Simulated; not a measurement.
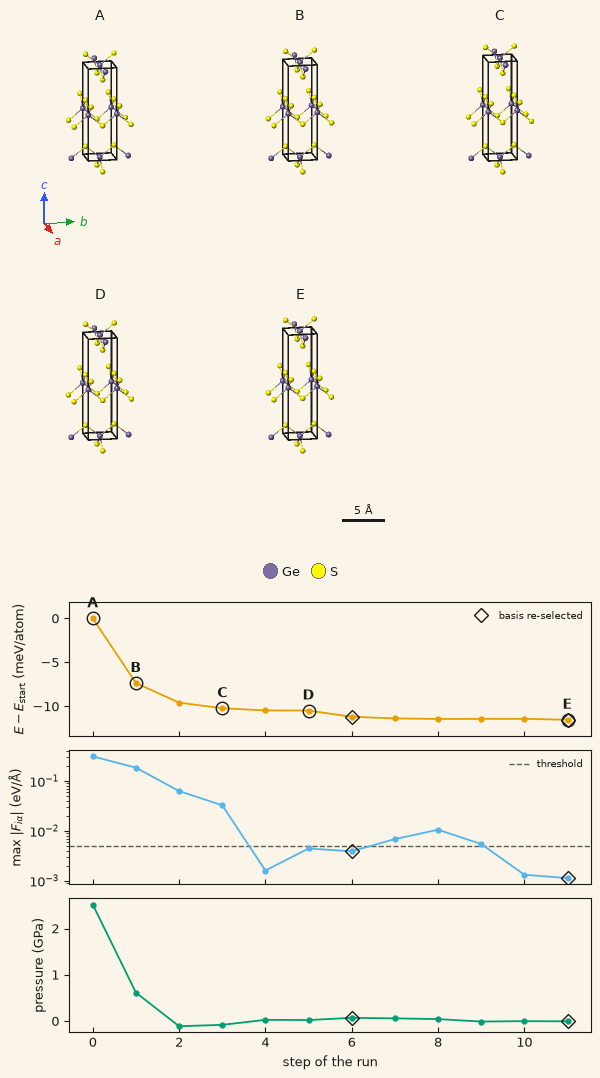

Frames of a relaxation of solid GeS$_{2}$ (set up in P4_2/nmc), marked on the history of the run. Style: ball-and-stick. Shown: the cell of the calculation, slightly off an axis.

Method: DFT PBE, scalar-relativistic, plane waves, PAW. Settings: plane-wave cutoff 420 eV; k-point mesh 8 × 8 × 4; occupations gaussian; smearing width 0.02 eV; no spin polarisation; cell and atoms relaxed; force threshold 0.005 eV/Å; at most 80 steps.

### Describe the path.

The energy falls by 11.5 meV per atom in 9 accepted moves (11 points after the start). The largest force component goes from 0.31 to 0.0011 eV/Å. The pressure goes from 2.52 to −0.01 GPa. At 2 points the geometry stayed and the basis and grid were re-selected for the new cell (energy shift of 0.7 meV per atom at most each time). The largest moves relative to the cell, 0.18 Å, are those of S atoms. Ge stays in place. Cell: a = b 3.487 → 3.516 Å (+0.8 %), c 11.380 → 12.987 Å (+14.1 %). Volume +16.0 %. Near-neighbour distances that change, for instance: Ge–S 2.239 → 2.262 Å. The space group stays P4_2/nmc (No. 137). Cost: 76 s on 4 threads of AMD EPYC 7571, on a shared host, peak memory 0.63 GiB. Energy changes below include the shifts from bases selected anew. From step 0 to 1: S atoms move most (0.05 Å), volume +5.9 %, energy −7.4 meV per atom. From step 1 to 3: S atoms move most (0.04 Å), volume +3.4 %, energy −2.9 meV per atom. From step 3 to 5: S atoms move most (0.03 Å), volume +1.9 %, energy −0.3 meV per atom. From step 5 to 11: S atoms move most (0.06 Å), volume +4.0 %, energy −1.0 meV per atom.
